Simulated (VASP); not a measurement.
**A series of single points on SnSe**

System: SnSe (2 atoms in the cell).
Method: Kohn-Sham DFT of a periodic cell, PBEsol, VASP PAW PBE potentials, recommended, no spin polarisation (VASP 6.6.1).

The 7 runs differ only in the geometry, by an even scaling of the cell at fixed fractional positions. The structure derives from an entry of the Crystallography Open Database.

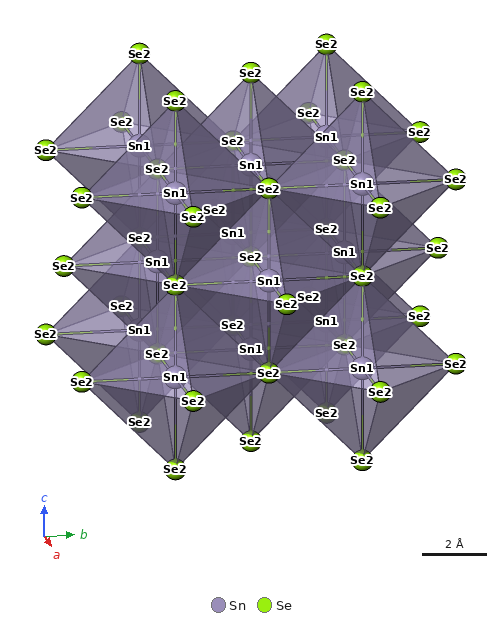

Figure 1. The structure of run 4 (polyhedral view of the cell 4 times as large as that of the calculation, set on its symmetry axes, seen slightly off an axis; polyhedra are completed across the faces of the cell; atoms are numbered from 1 in the order of the input).

## INCAR of run 4
```
SYSTEM = SnSe
ALGO = Normal ; EDIFF = 1E-7
ENCUT = 520 ; GGA = PS
ISIF = 2 ; ISMEAR = -1
LASPH = .TRUE. ; LCHARG = .FALSE.
LREAL = .FALSE. ; LWAVE = .FALSE.
NBANDS = 17 ; NELM = 100
PREC = Accurate ; SIGMA = 0.05
```

## KPOINTS of run 4
```
k-points
0
G
  8 8 8
  0 0 0
```

## POSCAR of run 4
```
SnSe
1.0
    0.0000000000      3.0100000000      3.0100000000
    3.0100000000      0.0000000000      3.0100000000
    3.0100000000      3.0100000000      0.0000000000
Sn Se
1 1
Direct
    0.0000000000      0.0000000000      0.0000000000
    0.5000000000      0.5000000000      0.5000000000
```

Command:
```bash
cat potpaw_PBE.64/Sn_d/POTCAR potpaw_PBE.64/Se/POTCAR > POTCAR
mpirun -np 1 vasp_std > vasp.out
```

Run 5 differs from it as follows:
```diff
-    0.0000000000      3.0100000000      3.0100000000
-    3.0100000000      0.0000000000      3.0100000000
-    3.0100000000      3.0100000000      0.0000000000
+    0.0000000000      3.0299343558      3.0299343558
+    3.0299343558      0.0000000000      3.0299343558
+    3.0299343558      3.0299343558      0.0000000000
```

## Results, with one run withheld

```tsv
run	volume per atom (Å³)	free energy per atom, from the lowest run given (meV)	pressure (GPa)	gap on the mesh (eV)
1	25.635	3.02	1.47	0.76
2	26.180	0.00	0.21	0.75
3	26.725	1.07	−0.92	0.73
4	27.271	5.77	−1.93	0.65
5	27.816	?	?	?
6	28.362	24.64	−3.64	0.49
7	28.907	38.13	−4.36	0.41
```

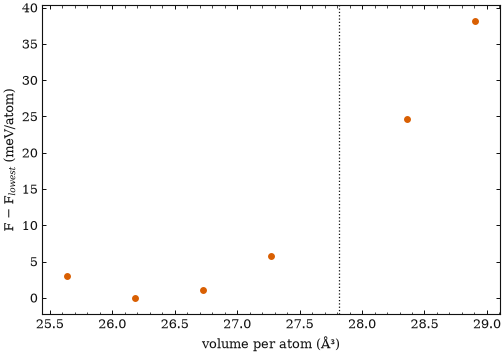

Figure 2. Free energy per atom of the runs given; the dotted line marks run 5.

What should run 5 give?

A cubic polynomial in V^(−2/3) (the Birch–Murnaghan form), fitted to the 6 runs given, misses them by at most 0.01 meV per atom. With x = V^(−2/3) − 0.11073 Å⁻², it reads F = 4.3269 − 3777.4 x + 8.032e+05 x² + 1.4043e+06 x³ (meV per atom). At run 5 it gives 13.74 meV per atom, and the run itself gives 13.74. The slope of the fit gives a pressure −dF/dV of −2.79 GPa there, and the run prints −2.83 GPa. The fit has its minimum at 26.302 Å³ per atom, where V d²F/dV² gives 56.3 GPa: the bulk modulus at this level, since symmetry fixes the shape and the positions. The gap on the mesh goes, without turning, from 0.76 eV in run 1 to 0.41 eV in run 7; run 5 has 0.57 eV. These are gaps of this functional on this mesh, which can miss the band edges; they aren't the measured gap.

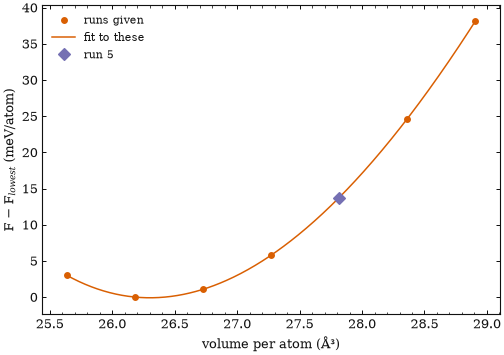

Figure 3. The fit and the withheld run.

## OSZICAR and lines of OUTCAR (run 5)
```
N       E                     dE             d eps       ncg     rms          rms(c)
DAV:   1     0.132344083726E+03    0.13234E+03   -0.98907E+03  1002   0.141E+03
DAV:   2     0.322607915797E+01   -0.12912E+03   -0.12502E+03  1090   0.346E+02
DAV:   3    -0.881700648510E+01   -0.12043E+02   -0.11968E+02  1180   0.925E+01
DAV:   4    -0.913183946722E+01   -0.31483E+00   -0.31463E+00  1245   0.159E+01
DAV:   5    -0.914060858315E+01   -0.87691E-02   -0.87687E-02  1322   0.259E+00    0.291E+00
DAV:   6    -0.896172288050E+01    0.17889E+00   -0.44697E-01  1444   0.420E+00    0.171E+00
DAV:   7    -0.895804321159E+01    0.36797E-02   -0.70982E-02  1171   0.128E+00    0.847E-01
DAV:   8    -0.895816936899E+01   -0.12616E-03   -0.74753E-03  1241   0.719E-01    0.102E-01
DAV:   9    -0.895795284863E+01    0.21652E-03   -0.13930E-03  1377   0.270E-01    0.447E-02
DAV:  10    -0.895798100099E+01   -0.28152E-04   -0.11818E-04  1211   0.691E-02    0.829E-03
DAV:  11    -0.895798260022E+01   -0.15992E-05   -0.60198E-06  1302   0.187E-02    0.199E-03
DAV:  12    -0.895798264751E+01   -0.47297E-07   -0.25465E-07  1273   0.626E-03
   1 F= -.89579826E+01 E0= -.89579555E+01  d E =-.543081E-04
[... from OUTCAR:]
  free energy    TOTEN  =        -8.95798265 eV
  energy without entropy =       -8.95792834  energy(sigma->0) =       -8.95795549
 E-fermi :   5.4269     XC(G=0):  -9.6875     alpha+bet :-10.3562
  free  energy   TOTEN  =        -8.9579826475 eV
  energy  without entropy=       -8.9579283394  energy(sigma->0) =       -8.95795549
```

Wall times with 2 atoms in the input: PBEsol equation of state (6 runs), 19 to 21 s each; PBEsol single point, 20 s. They ran on one MPI rank of Intel Xeon Platinum 8259CL (Skylake/Cascade Lake). Each time covers all that its run computed. The hosts were shared with other jobs, which can slow a run.
